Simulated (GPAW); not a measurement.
# SrNbO3 (Pm-3m) in GPAW: reference runs

How does SrNbO3 come out in PBEsol? The cell is run as given.

Everything below comes from runs of GPAW 26.7.0. Logs are shortened: lines on timing, memory, paths and dates and some standing lists are left out, and cuts for length are marked. The log counts tension as positive stress, the text compression.

### 1 The structure

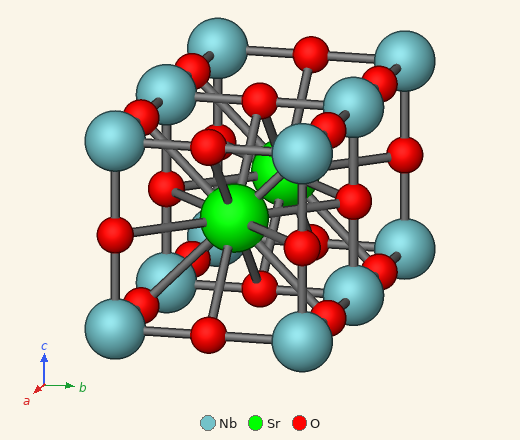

The structure, seen slightly off an axis (niobium teal, strontium green, oxygen red).

The cell comes from a database or a generator and needn't be the stable form of this composition.

### 2 Single point, PBEsol

run.py

```python
from ase import Atoms
from ase.dft.bandgap import bandgap
from ase.io import write
from ase.units import Bohr, GPa
from gpaw import GPAW, PW, setup_paths
from gpaw.elf import elf_from_dft_calculation

setup_paths.insert(0, '.')

atoms = Atoms(['Nb', 'Sr', 'O', 'O', 'O'],
              cell=[[4.0696897567, 0.0, 0.0],
                    [0.0, 4.0696897567, 0.0],
                    [0.0, 0.0, 4.0696897567]],
              scaled_positions=[[0.0, 0.0, 0.0],
                                [0.5, 0.5, 0.5],
                                [0.5, 0.0, 0.0],
                                [0.0, 0.0, 0.5],
                                [0.0, 0.5, 0.0]],
              pbc=True)

calc = GPAW(mode=PW(800),
            xc='PBEsol',
            kpts={'size': (7, 7, 7), 'gamma': True},
            occupations={'name': 'fermi-dirac', 'width': 0.05},
            nbands=37,
            convergence={'density': 1e-05, 'energy': 1e-05},
            maxiter=150,
            txt='gpaw.txt')
atoms.calc = calc
energy = atoms.get_potential_energy()
forces = atoms.get_forces()
stress = atoms.get_stress()
calc.write('gs.gpw')
write('result.traj', atoms)
print(f'Energy: {energy:.6f} eV')
print('Forces (eV/A):')
print(forces.round(4))
print('Stress (GPa):', (stress / GPa).round(3))
print('Fermi level:', round(calc.get_fermi_level(), 4), 'eV')
print(f'Gap: {bandgap(calc)[0]:.4f} eV, direct: {bandgap(calc, direct=True)[0]:.4f} eV')

# fields on the real-space grid
write('density.cube', atoms, data=calc.get_pseudo_density() * Bohr**3)
write('potential.cube', atoms, data=calc.get_electrostatic_potential())
write('elf.cube', atoms, data=elf_from_dft_calculation(calc).data)
```

Potentials or basis: PAW data sets generated in the run's folder for this functional, pw.

Command:

```
$ gpaw-setup -f PBEsol Nb O Sr
$ OMP_NUM_THREADS=1 python run.py
```

gpaw.txt:

```text
__  _  _
 | _ |_)|_||  |
 |__||  | ||/\| - 26.7.0

Input parameters:
  mode=PW(ecut=800.0),
  convergence={'density': 1e-05, 'energy': 1e-05},
  kpts=MonkhorstPack(size=(7, 7, 7), gamma=True),
  maxiter=150,
  nbands=37,
  occupations=Occupations(name='fermi-dirac', width=0.05),
  xc=XC(name='PBEsol')

Diagonalizing LCAO Hamiltonian
Converting LCAO to pw mode
   .---------.
  /|         |
 * |         |
 | |         |
 | |   Sr    |
 O .---------.
 |O         /
 Nb---O----*

Atoms  # Å, Bohr magnetons
|   | symbol |        x |        y |        z |    initial magnetic moments |
|---|--------|----------|----------|----------|-----------------------------|
| 0 |     Nb | 0.000000 | 0.000000 | 0.000000 | ( 0.0000,  0.0000,  0.0000) |
| 1 |     Sr | 2.034845 | 2.034845 | 2.034845 | ( 0.0000,  0.0000,  0.0000) |
| 2 |      O | 2.034845 | 0.000000 | 0.000000 | ( 0.0000,  0.0000,  0.0000) |
| 3 |      O | 0.000000 | 0.000000 | 2.034845 | ( 0.0000,  0.0000,  0.0000) |
| 4 |      O | 0.000000 | 2.034845 | 0.000000 | ( 0.0000,  0.0000,  0.0000) |

Unit cell  # Å
| periodic |        x |        y |        z |  lengths |    angles |
|----------|----------|----------|----------|----------|-----------|
|      yes | 4.069690 | 0.000000 | 0.000000 | 4.069690 | 90.000000 |
|      yes | 0.000000 | 4.069690 | 0.000000 | 4.069690 | 90.000000 |
|      yes | 0.000000 | 0.000000 | 4.069690 | 4.069690 | 90.000000 |

Number of symmetries: 48
Symmetry operations  # r_c * U_cc + t_c -> r_c
|    | kind |            matrix            |
|----|------|------------------------------|
|  0 |  E   |  1, 0, 0,  0, 1, 0,  0, 0, 1 |
|  1 |  σ   |  1, 0, 0,  0, 1, 0,  0, 0,-1 |
|  2 |  σ   |  1, 0, 0,  0, 0, 1,  0, 1, 0 |
|  3 |  C4  |  1, 0, 0,  0, 0, 1,  0,-1, 0 |
|  4 |  C4  |  1, 0, 0,  0, 0,-1,  0, 1, 0 |
|  5 |  σ   |  1, 0, 0,  0, 0,-1,  0,-1, 0 |
|  6 |  σ   |  1, 0, 0,  0,-1, 0,  0, 0, 1 |
|  7 |  C2  |  1, 0, 0,  0,-1, 0,  0, 0,-1 |
|  8 |  σ   |  0, 1, 0,  1, 0, 0,  0, 0, 1 |
|  9 |  C2  |  0, 1, 0,  1, 0, 0,  0, 0,-1 |
| 10 |  C3  |  0, 1, 0,  0, 0, 1,  1, 0, 0 |
| 11 |  S6  |  0, 1, 0,  0, 0, 1, -1, 0, 0 |
| 12 |  S6  |  0, 1, 0,  0, 0,-1,  1, 0, 0 |
| 13 |  C3  |  0, 1, 0,  0, 0,-1, -1, 0, 0 |
| 14 |  C4  |  0, 1, 0, -1, 0, 0,  0, 0, 1 |
| 15 |  S4  |  0, 1, 0, -1, 0, 0,  0, 0,-1 |
| 16 |  C3  |  0, 0, 1,  1, 0, 0,  0, 1, 0 |
| 17 |  S6  |  0, 0, 1,  1, 0, 0,  0,-1, 0 |
| 18 |  σ   |  0, 0, 1,  0, 1, 0,  1, 0, 0 |
| 19 |  C4  |  0, 0, 1,  0, 1, 0, -1, 0, 0 |
| 20 |  C2  |  0, 0, 1,  0,-1, 0,  1, 0, 0 |
| 21 |  S4  |  0, 0, 1,  0,-1, 0, -1, 0, 0 |
| 22 |  S6  |  0, 0, 1, -1, 0, 0,  0, 1, 0 |
| 23 |  C3  |  0, 0, 1, -1, 0, 0,  0,-1, 0 |
| 24 |  S6  |  0, 0,-1,  1, 0, 0,  0, 1, 0 |
| 25 |  C3  |  0, 0,-1,  1, 0, 0,  0,-1, 0 |
| 26 |  C4  |  0, 0,-1,  0, 1, 0,  1, 0, 0 |
| 27 |  σ   |  0, 0,-1,  0, 1, 0, -1, 0, 0 |
| 28 |  S4  |  0, 0,-1,  0,-1, 0,  1, 0, 0 |
| 29 |  C2  |  0, 0,-1,  0,-1, 0, -1, 0, 0 |
| 30 |  C3  |  0, 0,-1, -1, 0, 0,  0, 1, 0 |
| 31 |  S6  |  0, 0,-1, -1, 0, 0,  0,-1, 0 |
| 32 |  C4  |  0,-1, 0,  1, 0, 0,  0, 0, 1 |
| 33 |  S4  |  0,-1, 0,  1, 0, 0,  0, 0,-1 |
| 34 |  S6  |  0,-1, 0,  0, 0, 1,  1, 0, 0 |
| 35 |  C3  |  0,-1, 0,  0, 0, 1, -1, 0, 0 |
| 36 |  C3  |  0,-1, 0,  0, 0,-1,  1, 0, 0 |
| 37 |  S6  |  0,-1, 0,  0, 0,-1, -1, 0, 0 |
| 38 |  σ   |  0,-1, 0, -1, 0, 0,  0, 0, 1 |
| 39 |  C2  |  0,-1, 0, -1, 0, 0,  0, 0,-1 |
| 40 |  σ   | -1, 0, 0,  0, 1, 0,  0, 0, 1 |
[... 98 lines left out ...]
    |   4p |  6.000 |     -22.811 |    1.291 |
    |    p |        |       4.401 |    1.291 |
    |    d |        |       0.000 |    1.254 |

    Using partial waves for Sr as LCAO basis

  O:
    name:    Oxygen
    Z:       8.0
    valence: 6
    core:    2
    charge:  0.0  # [|e|]
    compensation charges:
      type: gauss
      rc: 0.21  # [Å]
      lmax: 2
    cutoffs:
      filter: 1.17  # [Å]
      core: 0.83  # [Å]
    projectors
    | kind |    occ | energy [eV] | rcut [Å] |
    |------|--------|-------------|----------|
    |   2s |  2.000 |     -23.808 |    0.688 |
    |   2p |  4.000 |      -8.972 |    0.598 |
    |    s |        |       3.404 |    0.688 |
    |    p |        |      18.239 |    0.598 |
    |    d |        |       0.000 |    0.619 |

    Using partial waves for O as LCAO basis

Reference energy: -196395.098453  # eV

eigensolver:
  PPCG
  Converge bands: occupied
  niter=2

density mixing:
  MSR1-Mixer
  Pratt-step length: 0.05
  Maximum mixing coefficient: 0.75
  Old densities: 10
  SVD Regularization: 0.005
  Good broyden scale: 1.0
  Trust region scale: 1.0
  Backstep threshold: 4.0
  History deletion threshold: 6.0
  Fourier metric: weight=20.0, sigma=0.015

occupation numbers:
  Fermi-Dirac:
    width: 0.0500  # eV

poisson solver:
  ecut: 6400.0  # eV

xc functional:
  name: PBEsol with 2 nearest neighbor stencil

convergence criteria:
- Maximum integral of absolute [dens]ity change: 1e-05 electrons / valence electron
- Maximum [total energy] change in last 3 cyles: 1e-05 eV / valence electron
- Maximum integral of absolute [eigenst]ate change: 4e-08 eV^2 / valence electron
maximum number of iterations: 150

SCF iterations
|iter     | |      energy | eigst |  dens |
|---------|-|-------------|-------|-------|
|iter:   1| |  -49.546501 | +0.37 |       |
|iter:   2| |  -48.007185 | -1.29 | -0.87 |
|iter:   3| |  -43.997633 | -0.78 | -0.94 |
|iter:   4| |  -43.945913 | -2.76 | -1.53 |
|iter:   5| |  -43.940281 | -3.29 | -1.75 |
|iter:   6| |  -43.941064 | -4.54 | -2.41 |
|iter:   7| |  -43.941114 | -5.46 | -3.06 |
|iter:   8| |  -43.941118c| -7.09 | -3.69 |
|iter:   9| |  -43.941119c| -7.85c| -4.20 |
|iter:  10| |  -43.941119c| -8.49c| -5.15c|

Converged in 10 steps
Energy contributions relative to reference atoms: (reference = -196395.098453)

Energy contributions:
  Kinetic:          23.195563
  Coulomb:         -31.600043
  Zero:              0.073878
  External:          0.000000
  Xc:              -35.605943
  Entropy:          -0.009146
  Spinorbit:         0.000000
  ----------------------------
  Free energy:     -43.945692
  Extrapolated:    -43.941119

dipole moment: (-37.795587, -37.795587, -37.795587)  # |e|*Ang

Fermi level: 9.352
Eigenvalues  # (at kpt = [0.000, 0.000, 0.000])
| band index |      eig [eV] | occ [0-2] |
|------------|---------------|-----------|
|          0 |       -47.183 |     2.000 |
|        ... |               |           |
|         15 |         4.870 |     2.000 |
|         16 |         4.870 |     2.000 |
|         17 |         5.506 |     2.000 |
|         18 |         5.506 |     2.000 |
|         19 |         5.506 |     2.000 |
|         20 |         8.271 |     2.000 |
[... 8 lines left out ...]
|         29 |        14.364 |     0.000 |
|         30 |        14.364 |     0.000 |
|        ... |               |           |
|         36 |        25.616 |     0.000 |

No gap
No difference between direct/indirect transitions

Forces  # eV/Ang
|        x |        y |        z |
|----------|----------|----------|
| -0.00000 | -0.00000 | -0.00000 |  # Nb   0
| -0.00000 | -0.00000 |  0.00000 |  # Sr   1
|  0.00000 | -0.00000 | -0.00000 |  # O    2
|  0.00000 |  0.00000 |  0.00000 |  # O    3
| -0.00000 |  0.00000 |  0.00000 |  # O    4

Stress tensor  # eV/Ang^3
|         x |         y |        z |
|-----------|-----------|----------|
|  0.047534 | -0.000000 | 0.000000 |
| -0.000000 |  0.047534 | 0.000000 |
|  0.000000 |  0.000000 | 0.047534 |

# Writing to gs.gpw (mode='')
```

Run time: 46 s. Hardware: 1 thread of Arm Neoverse V2, shared host; peak memory 0.22 GiB.

What came out:

```yaml
Free_energy: -43.9457 eV
Pressure: -7.6 GPa
Band_gap_on_the_k_mesh: none (metal or under the smearing width)
```

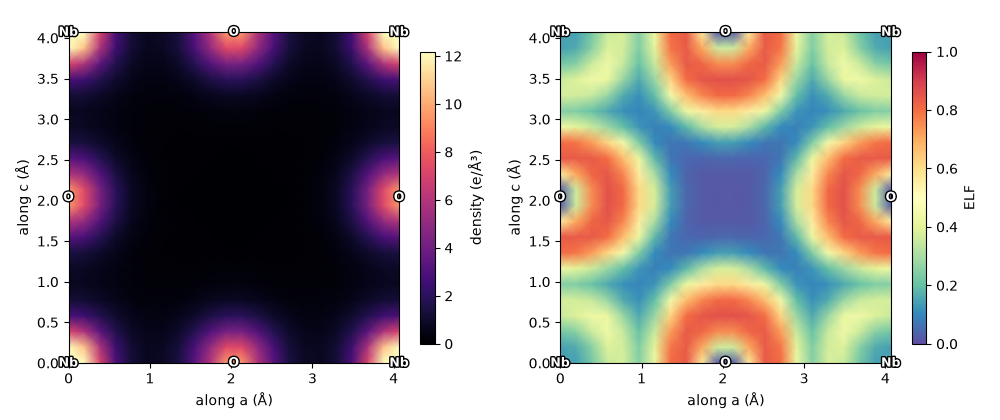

Density (left) and ELF (right) in the ac plane at y = 0.000 (fractional), which holds Nb and O. Only atoms in the plane are labelled; the density scale stops at 12.19 e/Å³. Both are smooth PAW fields of the valence electrons: close to the nuclei they are not physical.

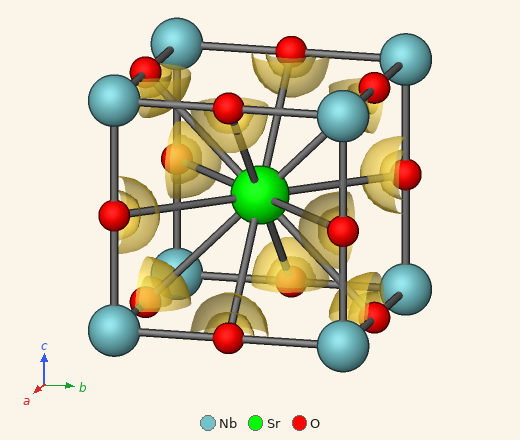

Surface of ELF = 0.80, just under the lower of the main maxima, in one cell; it is cut at the cell's faces.

The highest ELF values outside the cores: 0.86 in the shell around O, 0.6 Å from O.

Caveat: an odd number of electrons without spin polarisation forces a metal; a magnetic or distorted state may lie lower.
